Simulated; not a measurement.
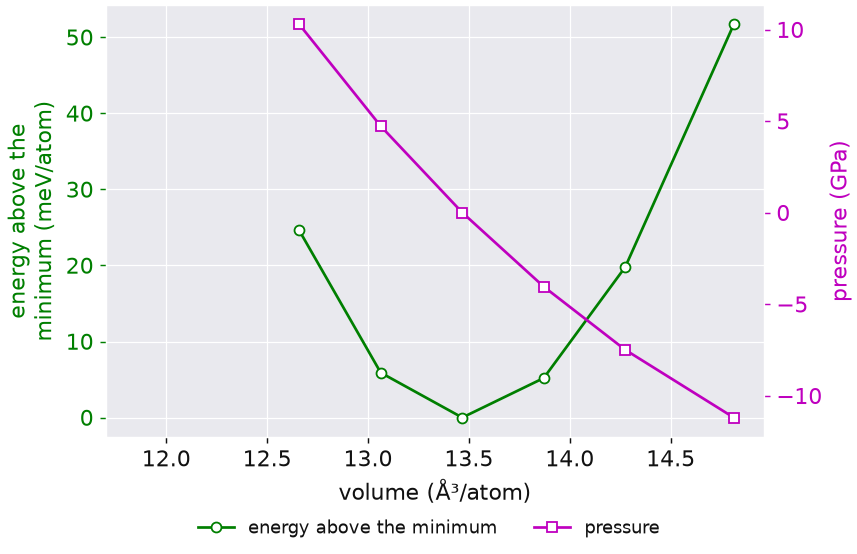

The plot gives the computed energy above the minimum and pressure against volume for Si₂Ni, space group Fm-3m (No. 225).

Structure:
```
CELL_PARAMETERS angstrom
0.00000 2.72343 2.72343
2.72343 0.00000 2.72343
2.72343 2.72343 0.00000
ATOMIC_POSITIONS crystal
Si 0.25000 0.25000 0.25000
Si 0.75000 0.75000 0.75000
Ni 0.00000 0.00000 0.00000
```

Method: third-order Birch-Murnaghan fit to density functional energies at scaled volumes of the given relaxed cell, shape and atoms relaxed at each volume (as far as symmetry leaves them free); energies count from the fitted minimum; plane waves with PAW datasets, Γ-centred k mesh. Level: PBE, no spin polarisation.

- wave cutoff: 420 eV
- k mesh: 14×14×14
- occupations: Gaussian
- smearing width: 0.1 eV

The points at volume 11.851 Å³/atom and 12.255 Å³/atom are left out of the plot. What values does the calculation give there?

| volume (Å³/atom) | energy above the minimum (meV/atom) | pressure (GPa) |
| --- | --- | --- |
| 11.851 | 110.4 | 24.63 |
| 12.255 | 58.5 | 16.79 |

Keep in mind: no spin polarisation, a magnetic state may lie lower.

Wall times with 3 atoms in the input, where recorded: PBE single point (7 runs), 3 to 3.4 s each; PBE cell relaxation, 19 s. They ran on one thread of Arm Neoverse V2. This isn't a like-for-like benchmark. The hosts were shared, so the times are rough. The program was a development build.
